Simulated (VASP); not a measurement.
System: zincblende InP, space group F-43m (No. 216), 2 atoms in the primitive cell.

```cif
data_structure
_symmetry_space_group_name_H-M 'P 1'
_symmetry_Int_Tables_number 1
_cell_length_a 4.1444
_cell_length_b 4.1444
_cell_length_c 4.1444
_cell_angle_alpha 60.000
_cell_angle_beta 60.000
_cell_angle_gamma 60.000
_cell_volume 50.33
loop_
_atom_site_label
_atom_site_type_symbol
_atom_site_fract_x
_atom_site_fract_y
_atom_site_fract_z
_atom_site_occupancy
In1 In 0.00000 0.00000 0.00000 1
P1 P 0.25000 0.25000 0.25000 1
```

VASP; PBE, VASP PAW PBE potentials, release 64 (In_d, P), no spin polarisation, no spin-orbit coupling, 10×10×10 k mesh, 520 eV cutoff, Gaussian smearing of 0.02 eV.

What will the band structure look like? The path is Γ–X–W–K–Γ–L–U–W–L–K|U–X.

A semiconductor. The gap along this path is 0.71 eV and direct: both edges lie at Γ. Three bands meet at the valence-band top at Γ: it is triply degenerate (spin aside). The top valence band spans 2.9 eV and the lowest conduction band 3.6 eV. The direct gaps are 4.30 eV at K, 0.71 eV at Γ and 4.08 eV at X.

Spin-orbit coupling is left out, which matters for In. LDA, GGA and most meta-GGA functionals understate gaps. The cell is at 3 GPa in this functional. The cell was derived from a database entry in an earlier step, so it needn't be the measured one.

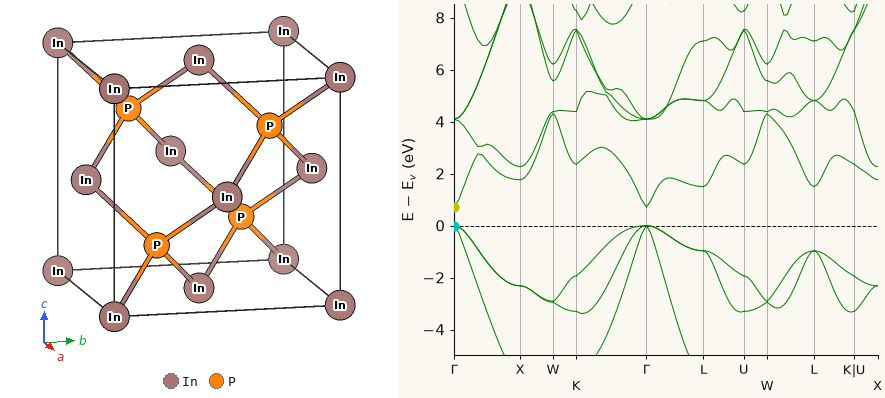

Band structure, beside the structure. Energies are counted from the top of the valence band.

Cost: the PBE band structure behind this (2 atoms in its input) needed 2.1 min of wall time on one MPI rank of Intel Xeon Platinum 8259CL (Skylake/Cascade Lake). The command was `mpirun -np 1 vasp_std > vasp.out`. The host was shared with other jobs.
